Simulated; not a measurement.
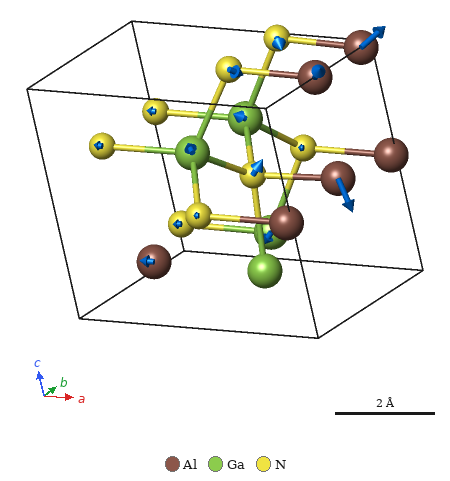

A relaxation of a defect cell of composition Al$_{5}$Ga$_{4}$N$_{7}$ (cell charge −1). The starting structure is drawn; blue arrows show the displacements, 20 times their true length.

The picture is a ball-and-stick view of the cell of the calculation, seen slightly off an axis.

Case: Al on a N site (c), charge -1, atoms relaxed at the host's cell.

Level of theory: DFT PBE, scalar-relativistic, plane waves, PAW. Set-up: plane-wave cutoff 420 eV; k-point mesh 4 × 4 × 4; occupations gaussian; smearing width 0.01 eV; collinear spin; atoms relaxed in a fixed cell; force threshold 0.025 eV/Å; at most 45 steps.

Atoms of which element are displaced furthest, and by how much?

Answer. Aluminium: up to 0.038 Å, against 0.020 Å for nitrogen.

Describe the change and its energy.

Answer. Over 3 geometry steps the energy falls by 79.0 meV per cell of the calculation. The largest force component goes from 0.85 to 0.0059 eV/Å. The largest moves, 0.038 Å, are those of Al atoms. Largest moves by element: Al 0.038 Å, N 0.020 Å, Ga 0.017 Å. The cell stays as it was. Near-neighbour distances that change, for instance: Al–Al 2.367 → 2.321 Å, Ga–N 1.995 → 2.011 Å, Ga–N 1.940 → 1.954 Å, Al–Ga 2.385 → 2.399 Å. Bond angles that change, for instance: Al–N–Al 96.7° → 99.3°. The program noted that the starting moments weren't kept. The run took 92 s on 4 threads of Intel(R) Xeon(R) Processor @ 2.50GHz (Skylake/Cascade Lake) (shared host), peak memory 0.76 GiB.

Limits of the set-up: the periodic images lie only 5.1 Å apart, so the values are limited by the cell's size; the cell is charged, on a uniform background, and energies carry no finite-size correction.
